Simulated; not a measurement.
**Run report: CoSi, geometry relaxation (part 2 of 2)**

The same run, continued: CoSi (P2₁3, 8 atoms in the cell); DFT PBEsol, scalar-relativistic, plane waves, PAW, no spin polarisation; cutoff 420 eV, 8×8×8 k-mesh, Fermi–Dirac smearing of 0.15 eV. The structure derives from an entry of the Crystallography Open Database.

Geometry of the input (Å; fractional positions):
```
4.3858  0.0000  0.0000
0.0000  4.3858  0.0000
0.0000  0.0000  4.3858
Co 0.1456  0.1456  0.1456
Co 0.3544  0.8544  0.6456
Co 0.6456  0.3544  0.8544
Co 0.8544  0.6456  0.3544
Si 0.8433  0.8433  0.8433
Si 0.6567  0.1567  0.3433
Si 0.3433  0.6567  0.1567
Si 0.1567  0.3433  0.6567
```

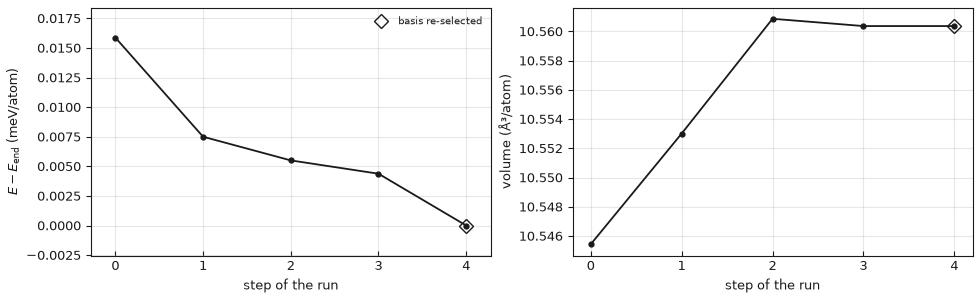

**Figure 1.** Progress of the relaxation, step by step (the first geometry is step 0 here and step 1 in the log). No atom moves by more than 0.005 Å relative to the cell. After 3 geometry steps the energy has fallen by next to nothing (0.0 meV per atom). Largest force component: 0.0083 eV/Å at the start, 0.00011 eV/Å at the end. The pressure goes from 0.31 to 0.00 GPa. A last SCF at the same geometry on a re-selected plane-wave basis shifts the energy by next to nothing (0.0 meV per atom).

```
basis re-selected at this cell: Δ(F+E_penalty+E_count) = -3.453e-5 eV, ΔP = +0.003 GPa vs the last step (what re-selecting the basis moved, of the pressure what is left beyond the Pulay correction that the steps carried, after the strain that the cell walked since its last selection, with what the two solves' SCF thresholds leave and, on support functions, any second-order correction that the steps lacked; it is no measure of the basis error at this ecutwfc). This SCF's stress stands 2.47e-3 GPa from its target on what of the cell is left free (relax.cell.stress_tol is 1.00e-2 GPa) and its largest allowed force component is 1.06e-4 eV/Å (relax.f_tol is 1.00e-3 eV/Å): within both
SCF converged after 9 iterations
Free energy (F): -22863.853554 eV
Harris-Foulkes:  -22863.853554 eV  (|F-HF|=0.00e0)
Internal energy: -22863.650395 eV  (E = F + TS)
E sigma→0 (E₀):  -22863.751974 eV
Entropy (-TS):   -0.203159 eV (-25.395 meV/atom)
Fermi energy:    17.294384 eV
--- Per-component energies (eV) ---
  E_band       = -908.001557
  E_kinetic    = 2018.325648
  E_local      = -14064.463027  (includes V_loc(G=0)·N_el)
  E_nonlocal   = 1929.813375
  E_hartree    = 6105.167040
  E_xc         = -865.986859
  E_vxc        = -1027.064430  (∫ρ·V_xc dr)
  E_paw        = -7934.616673  (= ΣΔE_a)
  E_vpaw       = -1974.947403  (= ΣTr[D̂ρ^β])
  E_aug_tail   = 0.000196  (compensation charges beyond the density's cutoff)
  E_ewald      = -10052.770015
  E_core_change = 0.879920  (= ΣΔE_core)
  E_smearing   = -0.203159  (= −TS)
  E_closure    = -0.000000  (closes the sum)
  Σ components = -22863.853554   (vs F -22863.853554, Δ=0.00e0)
--- Forces (eV/Å), atoms counted from 1 ---
  atom   1  Co    -0.00004806    -0.00004806    -0.00004806
  atom   2  Co     0.00004806     0.00004806    -0.00004806
  atom   3  Co    -0.00004806     0.00004806     0.00004806
  atom   4  Co     0.00004806    -0.00004806     0.00004806
  atom   5  Si     0.00010569     0.00010569     0.00010569
  atom   6  Si    -0.00010569    -0.00010569     0.00010569
  atom   7  Si     0.00010569    -0.00010569    -0.00010569
  atom   8  Si    -0.00010569     0.00010569    -0.00010569
  max |Σ_I F_I| component: 1.04e-16 eV/Å
--- Stress (GPa, compression-positive) ---
        0.002473      -0.000000       0.000000
       -0.000000       0.002473       0.000000
        0.000000       0.000000       0.002473
  P = ⅓ Tr σ = 0.0025 GPa (0.025 kbar)
--- Band table (eV; the first three rows and the last of 45) ---
  k-point 0: bands = ["-77.4171", "-77.4036", "-77.4036", "-77.4036", "-40.9529", "-40.9529", "-40.9529", "-40.9062", "-40.8676", "-40.8676", "-40.8676", "-40.8259", "-40.8259", "-40.8087", "-40.8087", "-40.8087", "3.2055", "8.8227", "8.8227", "8.8227", "11.4887", "11.4887", "11.4887", "13.2399", "13.2399", "13.2399", "13.8983", "13.9437", "13.9437", "14.2804", "14.2804", "14.2804", "14.7474", "14.7474", "14.7474", "16.2000", "16.2000", "16.2000", "16.3457", "16.3457", "17.1465", "17.1465", "17.1465", "19.8002", "19.8002", "19.8002", "20.1609", "20.1609", "20.8439", "20.8439", "20.8439", "22.0640"]
  k-point 1: bands = ["-77.4168", "-77.4052", "-77.4035", "-77.4026", "-40.9572", "-40.9535", "-40.9470", "-40.9075", "-40.8743", "-40.8692", "-40.8591", "-40.8255", "-40.8242", "-40.8104", "-40.8099", "-40.8077", "3.3250", "8.0185", "8.8971", "9.3970", "11.0475", "11.5601", "12.0849", "12.6404", "12.9812", "13.7828", "13.8076", "13.9660", "14.1334", "14.2377", "14.2830", "14.2906", "14.6587", "14.7311", "14.9623", "16.0660", "16.0853", "16.3155", "16.3504", "16.3717", "16.9517", "17.0973", "17.4552", "19.2968", "19.4188", "19.6998", "19.8161", "20.4503", "21.0285", "21.0455", "21.2851", "22.5184"]
  k-point 2: bands = ["-77.4156", "-77.4072", "-77.4031", "-77.4021", "-40.9595", "-40.9552", "-40.9400", "-40.9113", "-40.8788", "-40.8731", "-40.8495", "-40.8246", "-40.8202", "-40.8134", "-40.8125", "-40.8078", "3.6799", "7.0169", "9.1145", "9.8583", "10.8422", "11.7157", "12.0366", "12.5391", "12.7474", "13.4631", "14.0226", "14.0342", "14.2144", "14.2992", "14.3555", "14.4237", "14.6538", "14.7678", "15.1099", "15.7798", "16.0285", "16.2340", "16.3690", "16.4630", "16.8218", "16.9584", "17.9114", "18.9207", "18.9469", "19.1768", "19.6855", "20.7873", "21.2431", "21.3191", "21.9329", "22.6685"]
  k-point 44: bands = ["-77.4069", "-77.4069", "-77.4069", "-77.4069", "-40.9450", "-40.9450", "-40.9450", "-40.9450", "-40.8593", "-40.8593", "-40.8593", "-40.8593", "-40.8076", "-40.8076", "-40.8076", "-40.8076", "7.5582", "7.5582", "7.5582", "7.5582", "10.0137", "10.0137", "10.0137", "10.0137", "13.9709", "13.9709", "13.9709", "13.9709", "14.2073", "14.2073", "14.2073", "14.2073", "15.7628", "15.7628", "15.7628", "15.7628", "15.8670", "15.8670", "15.8670", "15.8670", "16.9219", "16.9219", "16.9219", "16.9219", "22.7419", "22.7419", "22.7419", "22.7419", "23.0782", "23.0782", "23.0782", "23.0782"]
--- Relaxed structure (4 steps of the walk, 4 accepted, 1 SCFs on fresh bases) ---
  F+E_penalty+E_count = -22863.85355350 eV   max|allowed force component| = 1.057e-4 eV/Å   (the final SCF, on the basis selected at the relaxed cell)
  cell:  # Å, volume = 84.4829 Å³
    - [4.387895844083362, -2.728400754548584e-34, 4.574083617919685e-34]
    - [-2.728400754548584e-34, 4.387895844083362, -8.024708101613482e-36]
    - [4.734577779951954e-34, -8.024708101613482e-36, 4.387895844083362]
  atoms:
    - { symbol: Co, position: [0.14537572003115515, 0.14537572003115515, 0.14537572003115515] }
    - { symbol: Co, position: [0.3546242799688448, 0.8546242799688447, 0.6453757200311552] }
    - { symbol: Co, position: [0.6453757200311552, 0.3546242799688448, 0.8546242799688447] }
    - { symbol: Co, position: [0.8546242799688447, 0.6453757200311552, 0.3546242799688448] }
    - { symbol: Si, position: [0.8432734664035413, 0.8432734664035413, 0.8432734664035413] }
    - { symbol: Si, position: [0.6567265335964587, 0.15672653359645863, 0.3432734664035414] }
    - { symbol: Si, position: [0.3432734664035414, 0.6567265335964587, 0.15672653359645863] }
    - { symbol: Si, position: [0.15672653359645863, 0.3432734664035414, 0.6567265335964587] }
```

**Trajectory as extended XYZ (Å, eV, eV/Å), 5 frames, from step=1 to step=5**
```
8
Lattice="4.3858 0.0000 0.0000 0.0000 4.3858 0.0000 0.0000 0.0000 4.3858" Properties=species:S:1:pos:R:3:forces:R:3 step=1 energy=-22863.85343 pressure_GPa=0.31
Co    0.6388    0.6388    0.6388   -0.0083  -0.0083  -0.0083
Co    1.5541    3.7471    2.8317    0.0083   0.0083  -0.0083
Co    2.8317    1.5541    3.7471   -0.0083   0.0083   0.0083
Co    3.7471    2.8317    1.5541    0.0083  -0.0083   0.0083
Si    3.6987    3.6987    3.6987   -0.0014  -0.0014  -0.0014
Si    2.8800    0.6871    1.5058    0.0014   0.0014  -0.0014
Si    1.5058    2.8800    0.6871   -0.0014   0.0014   0.0014
Si    0.6871    1.5058    2.8800    0.0014  -0.0014   0.0014
8
Lattice="4.3869 0.0000 0.0000 0.0000 4.3869 0.0000 0.0000 0.0000 4.3869" Properties=species:S:1:pos:R:3:forces:R:3 step=2 energy=-22863.85349 pressure_GPa=0.14
Co    0.6387    0.6387    0.6387   -0.0070  -0.0070  -0.0070
Co    1.5548    3.7482    2.8321    0.0070   0.0070  -0.0070
Co    2.8321    1.5548    3.7482   -0.0070   0.0070   0.0070
Co    3.7482    2.8321    1.5548    0.0070  -0.0070   0.0070
Si    3.6995    3.6995    3.6995   -0.0015  -0.0015  -0.0015
Si    2.8808    0.6873    1.5061    0.0015   0.0015  -0.0015
Si    1.5061    2.8808    0.6873   -0.0015   0.0015   0.0015
Si    0.6873    1.5061    2.8808    0.0015  -0.0015   0.0015
8
Lattice="4.3880 0.0000 0.0000 0.0000 4.3880 0.0000 0.0000 0.0000 4.3880" Properties=species:S:1:pos:R:3:forces:R:3 step=3 energy=-22863.85351 pressure_GPa=-0.02
Co    0.6382    0.6382    0.6382   -0.0028  -0.0028  -0.0028
Co    1.5558    3.7497    2.8322    0.0028   0.0028  -0.0028
Co    2.8322    1.5558    3.7497   -0.0028   0.0028   0.0028
Co    3.7497    2.8322    1.5558    0.0028  -0.0028   0.0028
Si    3.7003    3.7003    3.7003   -0.0009  -0.0009  -0.0009
Si    2.8816    0.6876    1.5064    0.0009   0.0009  -0.0009
Si    1.5064    2.8816    0.6876   -0.0009   0.0009   0.0009
Si    0.6876    1.5064    2.8816    0.0009  -0.0009   0.0009
8
Lattice="4.3879 0.0000 0.0000 0.0000 4.3879 0.0000 0.0000 0.0000 4.3879" Properties=species:S:1:pos:R:3:forces:R:3 step=4 energy=-22863.85352 pressure_GPa=-0.00
Co    0.6379    0.6379    0.6379    0.0000   0.0000   0.0000
Co    1.5561    3.7500    2.8318    0.0000   0.0000   0.0000
Co    2.8318    1.5561    3.7500    0.0000   0.0000   0.0000
Co    3.7500    2.8318    1.5561    0.0000   0.0000   0.0000
Si    3.7002    3.7002    3.7002    0.0001   0.0001   0.0001
Si    2.8816    0.6877    1.5062   -0.0001  -0.0001   0.0001
Si    1.5062    2.8816    0.6877    0.0001  -0.0001  -0.0001
Si    0.6877    1.5062    2.8816   -0.0001   0.0001  -0.0001
8
Lattice="4.3879 0.0000 0.0000 0.0000 4.3879 0.0000 0.0000 0.0000 4.3879" Properties=species:S:1:pos:R:3:forces:R:3 step=5 energy=-22863.85355 pressure_GPa=0.00
Co    0.6379    0.6379    0.6379    0.0000   0.0000   0.0000
Co    1.5561    3.7500    2.8318    0.0000   0.0000   0.0000
Co    2.8318    1.5561    3.7500    0.0000   0.0000   0.0000
Co    3.7500    2.8318    1.5561    0.0000   0.0000   0.0000
Si    3.7002    3.7002    3.7002    0.0001   0.0001   0.0001
Si    2.8816    0.6877    1.5062   -0.0001  -0.0001   0.0001
Si    1.5062    2.8816    0.6877    0.0001  -0.0001  -0.0001
Si    0.6877    1.5062    2.8816   -0.0001   0.0001  -0.0001
```

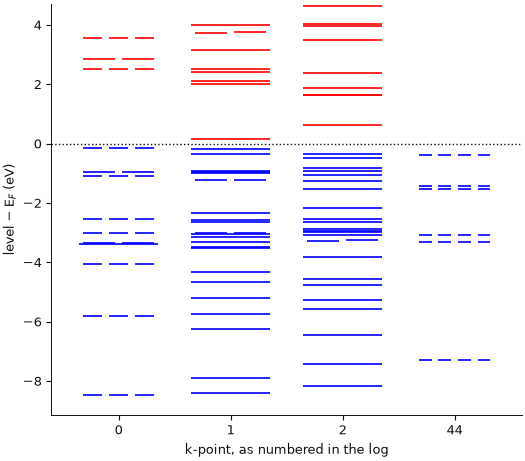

**Figure 2.** Kohn–Sham levels near the Fermi level (dotted) at the few k-points that the log prints; levels within 0.02 eV of each other stand side by side. The system is metallic on the full mesh.

**Results in brief**

```tsv
quantity	value
outcome	converged
space group (tolerance 0.01 Å)	P2₁3 (198)
electrons treated	84
free energy	−22863.8536 eV
Fermi energy	17.294 eV
gap on the k-point mesh	none (metallic)
pressure	0.00 GPa
final volume	84.48 Å³
largest force (length of the vector) at the end	under 0.001 eV/Å
final cell	a = 4.388 Å, b = 4.388 Å, c = 4.388 Å, α = 90.00°, β = 90.00°, γ = 90.00°
wall time	52 s (CPU time 1.7 min)
peak memory	0.48 GiB
```

**Notes**

Results are sensitive to the k-point mesh. The run has no spin polarisation, so a magnetic state may lie lower.

Hardware: 2 threads of Intel Xeon at 2.7 GHz. The host was shared with other jobs. The program was a development build.
